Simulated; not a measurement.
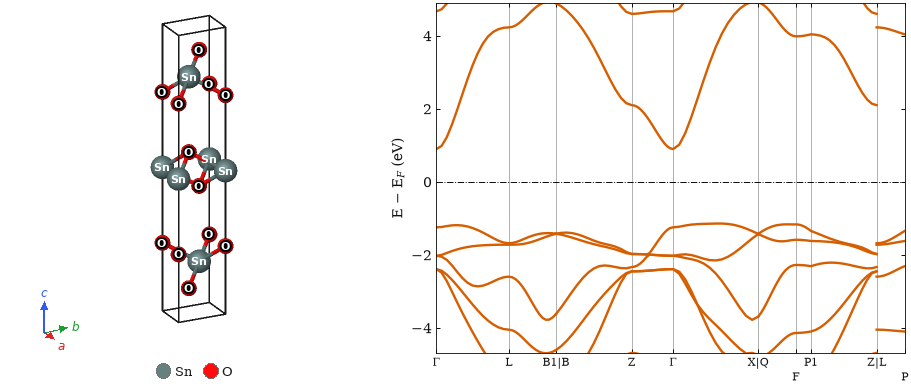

Band structure, beside the structure. Energies are counted from the Fermi level.

System: SnO₂, space group R-3m, 3 atoms in the primitive cell; a = 3.234 Å, c = 14.402 Å (hexagonal axes).

Computed with an electronic-structure code: revPBE, built-in PAW, no spin polarisation, no spin-orbit coupling, 10×10×10 k mesh, 420 eV cutoff, Fermi-Dirac smearing of 0.05 eV.

Q: Read off the fundamental gap and say whether it is direct.

A: The bands leave a gap. The gap along this path is 2.04 eV and indirect, from the valence-band top between Γ and X to the conduction-band bottom at Γ; the smallest direct gap is 2.14 eV, at Γ. At F the top valence band lies only 0.02 eV lower.

Q: What are the direct gaps at Z, L and Γ?

A: The direct gaps are 4.08 eV at Z, 5.91 eV at L and 2.14 eV at Γ.

The PAW data sets were made with another functional. LDA, GGA and most meta-GGA functionals understate gaps. The usual form of SnO2 is rutile. In reduced coordinates of the cell that was run, L is (0.5, 0, 0), B1 is (0.5, 0.192, −0.192), B is (0.808, 0.5, 0.192), Z is (0.5, 0.5, 0.5), X is (0.346, 0, −0.346), Q is (0.654, 0.346, 0), F is (0.5, 0.5, 0), P1 is (0.654, 0.654, 0.192) and P is (0.808, 0.346, 0.346).

The revPBE band structure behind this (3 atoms in its input) took 5 s (wall time) on 2 threads of Arm Neoverse V2, with a peak memory of 0.36 GiB. Command: `dft run input.yaml --threads 2 --pin off --max-ram 5632MiB --backend cpu --events-out ev --progress --plain --runs-dir out`. The host was shared with other jobs. The program was a development build.
